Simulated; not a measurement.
**A Fermi-surface study of SrTl (space group Pm-3m, No. 221)**

Input

```yaml
crystal:
  lattice:
    - [4.032, 0.0, 0.0]
    - [0.0, 4.032, 0.0]
    - [0.0, 0.0, 4.032]
  atoms:
    - { symbol: Sr, position: [0.0, 0.0, 0.0] }
    - { symbol: Tl, position: [0.5, 0.5, 0.5] }
basis:
  ecutwfc: 420
kpoints:
  mp_grid: { grid: [10, 10, 10] }
hamiltonian:
  xc: pbe
  pseudopotentials: { kind: paw }
scf:
  occupations: { method: gaussian, width: 0.05 }
output:
  forces: true
  eigenvalues: true
  eigenstates:
    nscf_kmesh: { grid: [30, 30, 30] }
    top_band: c6
    de_dk: true
    localisation: true
  stress: true
checkpoint:
  write: ck
  compress: false
  write_wavefunctions: false
  write_every: 100000
```

Command:

```sh
dft run input.yaml --threads 1 --pin off --max-ram 3072MiB --backend cpu --events-out ev --progress --plain --runs-dir out
```

All numbers here come from DFT PBE, scalar-relativistic, plane waves, PAW; levels and slopes on a dense k mesh at the converged density. No spin polarisation. k mesh for the levels: 30×30×30. The geometry was not relaxed.

### 1. The sheets

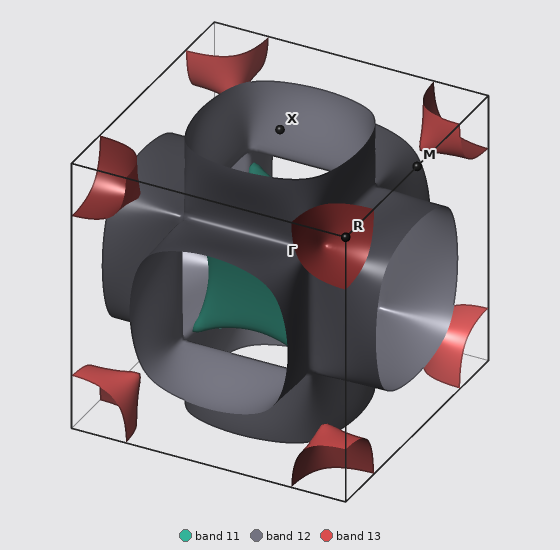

Fermi surface of this crystal. Each colour is one band. The brighter face of a sheet looks towards empty states.

Q: Summarise the topology of this Fermi surface.

A: Three bands cross the Fermi level; this is a three-dimensional metal.

Band 11: one hole pocket centred at Γ (4.7 % of the zone).
Band 12: a multiply connected open sheet, with filled and empty regions both running through the repeated zones in all directions (the band is filled at R and M and empty at Γ and X).
Band 13: one electron pocket centred at R (4.5 % of the zone).
A pocket cut by a face of the zone is counted once with the part on the opposite face.

Q: What does the calculation give for N(E_F) and the Drude plasma frequency?

A: The density of states at the Fermi level is 1.1 states/eV per primitive cell. The intraband plasma frequency is 5.3 eV in all directions.

### 2. Speeds

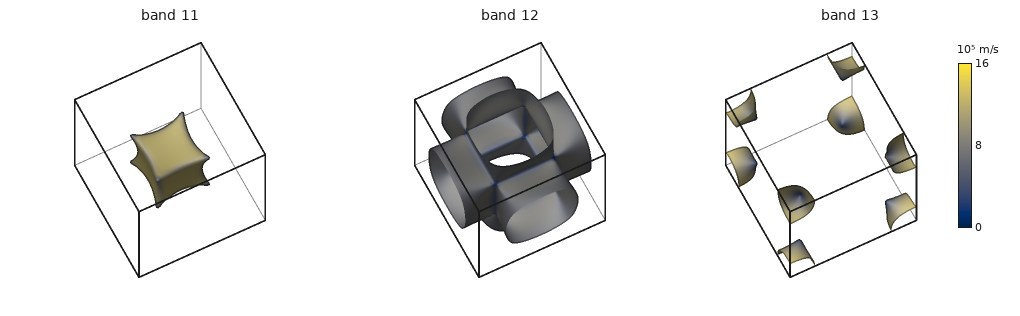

Fermi surface of this crystal, coloured by the Fermi speed.

Q: How fast are the electrons on each sheet?

A: Band 11: 9.9 to 12 × 10⁵ m/s over most of the sheet, 11 × 10⁵ m/s on average over states. Band 12: 4.5 to 8.4 × 10⁵ m/s over most of the sheet, 7.0 × 10⁵ m/s on average over states. Band 13: 4.2 to 12 × 10⁵ m/s over most of the sheet, 8.7 × 10⁵ m/s on average over states.

Q: Which of these bands adds most to the density of states at the Fermi level?

A: Band 12, with 0.84 of 1.1 states/eV per cell.

### 3. Nesting

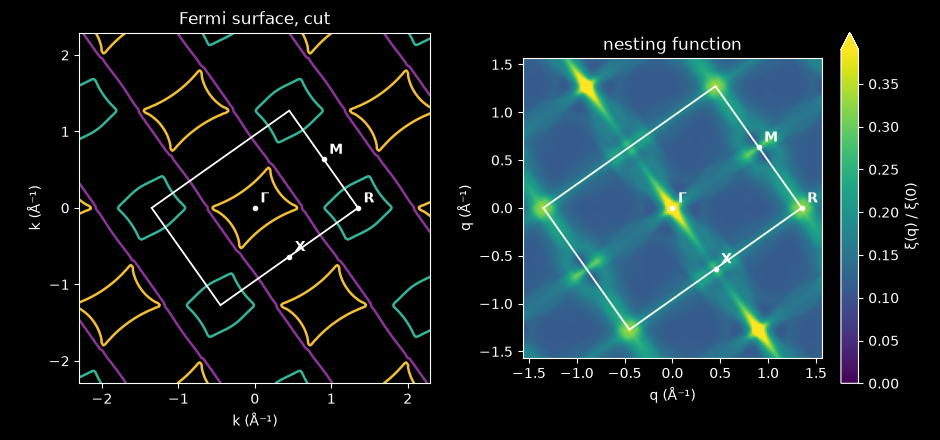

This crystal: a cut of the Fermi surface and the nesting function ξ(q) = Σ δ(ε_k) δ(ε_k+q) over all sheets (each δ a Gaussian as wide as the level changes between mesh points, at least 0.03 eV; heights depend on it), both in the plane through Γ, R and M.

Q: Where is the strongest nesting away from q = 0?

A: The highest maximum lies at R, at q = (−0.50, −0.50, −0.50) in units of the primitive reciprocal vectors. It reaches 0.35 of the value at q = 0, against a mean of 0.15. A peak of ξ alone doesn't prove an instability there.

### 4. Cuts and bands

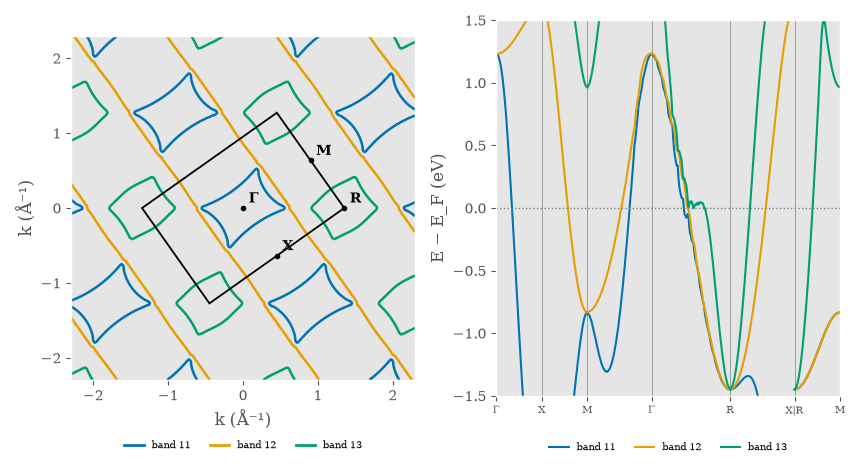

This crystal: cut through the Fermi surface in the plane through Γ, R and M, and the bands that cross the Fermi level.

Q: Give each band's level at the labelled points, in eV from the Fermi level.

A:
| band | Γ | R | M | X |
| --- | --- | --- | --- | --- |
| band 11 | +1.23 | −1.45 | −0.83 | below |
| band 12 | +1.23 | −1.45 | −0.83 | above |
| band 13 | above | −1.45 | +0.96 | above |

Negative values are filled states; "above" and "below" lie outside the plotted window.

Spin-orbit coupling is left out; with Sr and Tl it can split, shift or remove sheets. Necks and pockets thinner than about two mesh steps aren't resolved, so separate pockets may in truth be joined.

Cost: 75 s on 1 thread of Arm Neoverse N1, with other jobs on the host, peak memory 0.67 GiB.
